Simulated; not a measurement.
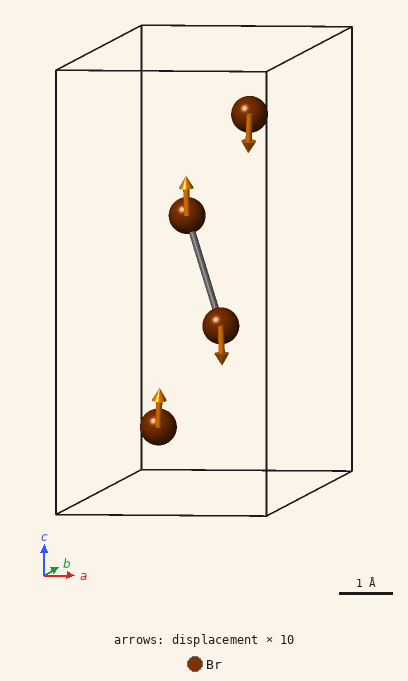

This is a relaxation of solid Br (built on the database_64 type) (coarse preliminary run). The starting structure is drawn; orange arrows show the displacements (the part carried along by the change of the cell is left out), 10 times their true length.

Style: ball-and-stick. Shown: the cell of the calculation, slightly off an axis.

Case: structure reported for this formula (Cmce, No. 64).

These are results of an electronic-structure code, DFT PBE, scalar-relativistic, plane waves, PAW, not measurements.

Input file:
```yaml
crystal:
  lattice:
    - [3.335, -2.24, 0.0]
    - [3.335, 2.24, 0.0]
    - [0.0, 0.0, 8.72]
  atoms:
    - { symbol: Br, position: [0.135, 0.865, 0.11] }
    - { symbol: Br, position: [0.635, 0.365, 0.39] }
    - { symbol: Br, position: [0.865, 0.135, 0.89] }
    - { symbol: Br, position: [0.365, 0.635, 0.61] }
basis:
  ecutwfc: 420
kpoints:
  mp_grid: { grid: [6, 6, 2] }
hamiltonian:
  xc: pbe
scf:
  occupations: { method: gaussian, width: 0.1 }
  lower_state_search: "off"
output:
  forces: true
  stress: true
  eigenvalues: true
relax:
  adjacent_minimum: "off"
  f_tol: 0.04
  max_steps: 70
  cell: { stress_tol: 0.4 }
```

### Describe the change and its energy.

The largest moves relative to the cell, 0.078 Å, are those of Br1, Br2, Br3 and Br4. Br4 goes along +c. Cell: a = b 4.017 → 4.464 Å (+11.1 %), c 8.720 → 8.794 Å (+0.8 %), γ 67.8° → 57.0°. Volume +12.7 %. Near-neighbour distances that change, for instance: Br1–Br3 2.268 → 2.389 Å. The space group stays Cmce (No. 64). Over 5 accepted moves (6 points after the start) the energy falls by 0.233 eV per cell of the calculation. Largest force component: 1 eV/Å at the start, 0.034 eV/Å at the end. The pressure goes from 2.88 to 0.08 GPa. The SCF was repeated once at an unchanged geometry on a basis and grid sized afresh for the cell, which shifted the energy by 8.0 meV per cell of the calculation at most.

Time and hardware: the PBE cell relaxation behind this (4 atoms in its input) took 21 s of wall time on one thread (processor not recorded). The program was a development build.
